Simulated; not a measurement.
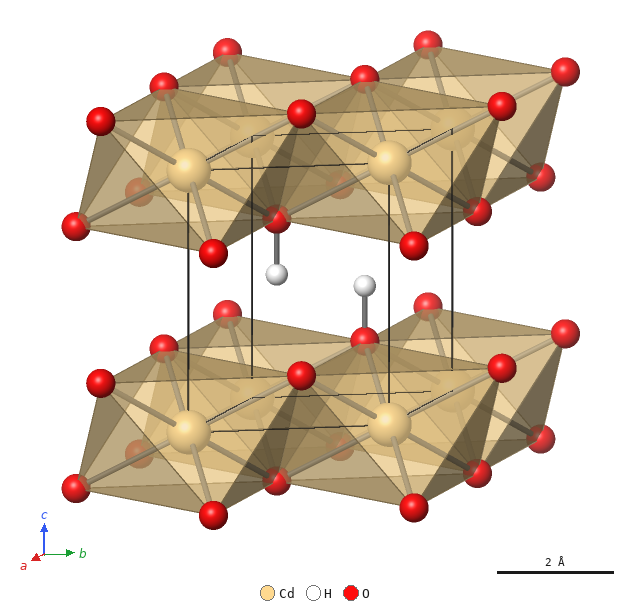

An orthographic polyhedral view of the structure, slightly off an axis. Lines trace the edges of the conventional unit cell. Some neighbours outside the box are added.

CdH$_{2}$O$_{2}$, space group P-3m1 (No. 164), a = 3.55 Å, b = 3.55 Å, c = 4.60 Å, α = 90.00°, β = 90.00°, γ = 120.00°.

Calculation details: DFT PBE+D3(BJ), scalar-relativistic, plane waves, PAW; plane-wave cutoff 420 eV, k-grid 9×9×6, Gaussian smearing of 0.02 eV, no spin polarisation.

Question: What does the calculation say: metal or gapped?

Answer: A semiconductor at this level, with a gap of 1.71 eV on the k-mesh (the true edges may lie between mesh points, so the gap can be somewhat smaller).

It derives from a structure listed in the Materials Project. It is drawn as it came out of a relaxation with DFT PBE+D3(BJ), scalar-relativistic, plane waves, PAW.

The PBE+D3(BJ) cell relaxation behind this (5 atoms in its input) took 11 s on 4 threads (processor not recorded). The command was `dft run input.yaml --threads 4 --pin off --max-ram 9216MiB --backend cpu --events-out ev --progress --plain --runs-dir out`. The program was a development build.
